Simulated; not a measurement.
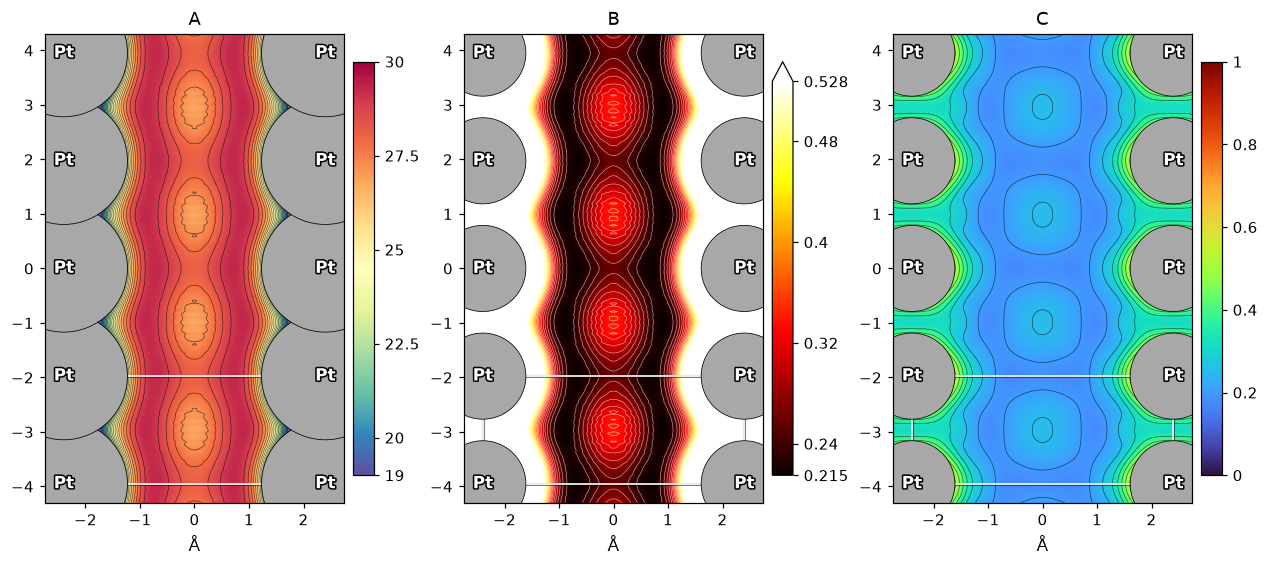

Pt: 3 fields on the (010) plane of the conventional cell, with unlabelled colour scales. Grey discs cover the atomic cores.

Space group R-3m; a cell that goes back to a database of computed crystals (as listed there, or changed since), not necessarily the ambient phase; computed pressure about 198 GPa in this cell; PAW files of the earlier set (soft_1).

Theory: DFT LDA, scalar-relativistic, plane waves, PAW.

```
CELL_PARAMETERS angstrom
3.39201 0.00000 -3.39201
-3.39201 3.39201 0.00000
1.14056 1.14056 1.14056
ATOMIC_POSITIONS crystal
Pt 0.00000 0.00000 0.00000
Pt 0.66667 0.33333 0.33333
Pt 0.33333 0.66667 0.66667
```

Which field does each panel show? The fields are: electron localisation function, electrostatic potential energy of an electron and valence pseudo-density.

Answer. Panel A: electrostatic potential energy of an electron (low next to the atoms, rising into the space between them). Panel B: valence pseudo-density. Panel C: electron localisation function.

Cost: the LDA single point behind this took 29 s of wall time on one thread of Arm Neoverse N1, with a peak memory of 0.41 GiB. The command was `dft run input.yaml --threads 1 --pin off --max-ram 2048MiB --backend cpu --events-out ev --progress --plain --runs-dir out`. The host was shared with other jobs. The program was a development build.
